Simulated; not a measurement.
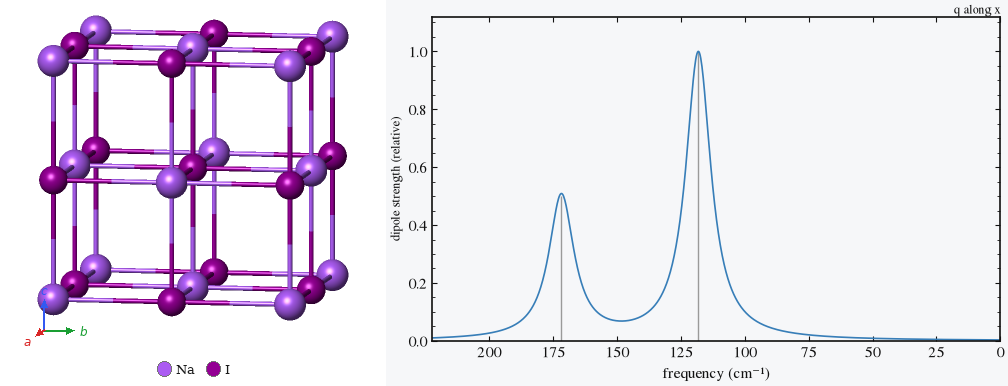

The plot gives the computed polar optical modes, transverse and longitudinal, approaching the zone centre along x for NaI, space group Fm-3m (No. 225). Lines are broadened by Lorentzians of 12 cm⁻¹ full width; the spectrum is scaled to its strongest line. The conventional cell is drawn beside the plot.

The given structure:
```
CELL_PARAMETERS angstrom
0.00000 3.20172 3.20172
3.20172 0.00000 3.20172
3.20172 3.20172 0.00000
ATOMIC_POSITIONS crystal
Na 0.00000 0.00000 0.00000
I 0.50000 0.50000 0.50000
```

Method: optical phonons of an insulator on the approach to the zone centre along x, y and z with the field of polar modes, imaginary frequencies are negative; plane waves with PAW datasets. Level: PBEsol, no spin polarisation.

```tsv
setting	value
wave cutoff	420 eV
k mesh	6×6×6
occupations	fixed
pressure	0 GPa
```

Q: Which of the stronger lines are transverse and which longitudinal?

A: The transverse (TO, twofold) lines lie at 118.2 and the longitudinal (LO) ones at 171.8 cm⁻¹, the same along x, y and z by the cubic symmetry.

Timing: the PBEsol phonon run behind this took 38 s (wall time) on one thread of Arm Neoverse V1, with a peak memory of 0.45 GiB. Command: `dft run input.yaml --threads 1 --pin off --max-ram 4096MiB --backend cpu --events-out ev --progress --plain --runs-dir out`. The host was shared, and the program was a development build.
